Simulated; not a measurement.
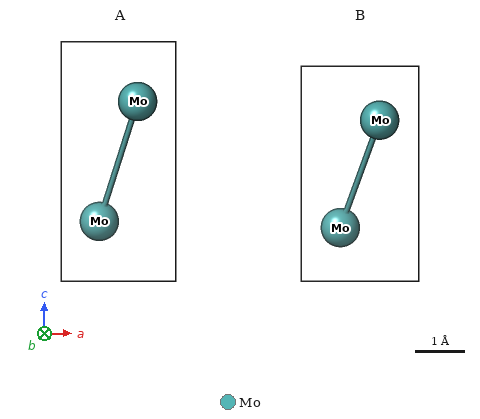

Two geometries of crystalline Mo (a generated structure, set up in P6_3/mmc) (coarse preliminary run), drawn at one scale. One is the start of a relaxation, the other its converged end. The picture is a ball-and-stick view of the cell of the calculation, seen along the b axis.

Computed with DFT r2SCAN, scalar-relativistic, plane waves, PAW. (plane-wave cutoff 500 eV; k-point mesh 12 × 12 × 4; occupations gaussian; smearing width 0.1 eV; no spin polarisation; cell and atoms relaxed; force threshold 0.05 eV/Å; at most 60 steps)

Which geometry has the lower energy?

Answer. Structure A is the relaxed one. Case: Ru → Mo on all its sites, cell and atoms relaxed. After 5 accepted moves (8 points after the start) the energy has fallen by 106 meV per atom. All forces vanish by symmetry, so only the cell relaxes. Pressure: 12.87 GPa at the start and 0.15 GPa at the end. The line search rejected the trial steps at points 1, 6 of the run, counted from 0. The SCF was repeated once at an unchanged geometry on a basis and grid sized afresh for the cell, which shifted the energy by 0.7 meV per atom at most. The atoms keep their places relative to the cell (all moves are under 0.005 Å). The volume changes by +5.9 %, with a = b 2.803 → 2.730 Å (−2.6 %), c 4.425 → 4.937 Å (+11.6 %). Among the contacts that change: Mo–Mo 2.741 → 2.929 Å, Mo–Mo 2.803 → 2.730 Å. The space group stays P6_3/mmc (No. 194).

A run of the r2SCAN cell relaxation behind this (2 atoms in its input) needed 65 s of wall time on one thread of Intel Xeon at 2.5 GHz (Skylake/Cascade Lake), with a peak memory of 0.45 GiB. Command: `dft run input.yaml --threads 1 --pin off --max-ram 2560MiB --backend cpu --events-out ev --progress --plain --runs-dir out`. The host was shared with other jobs. The program was a development build.
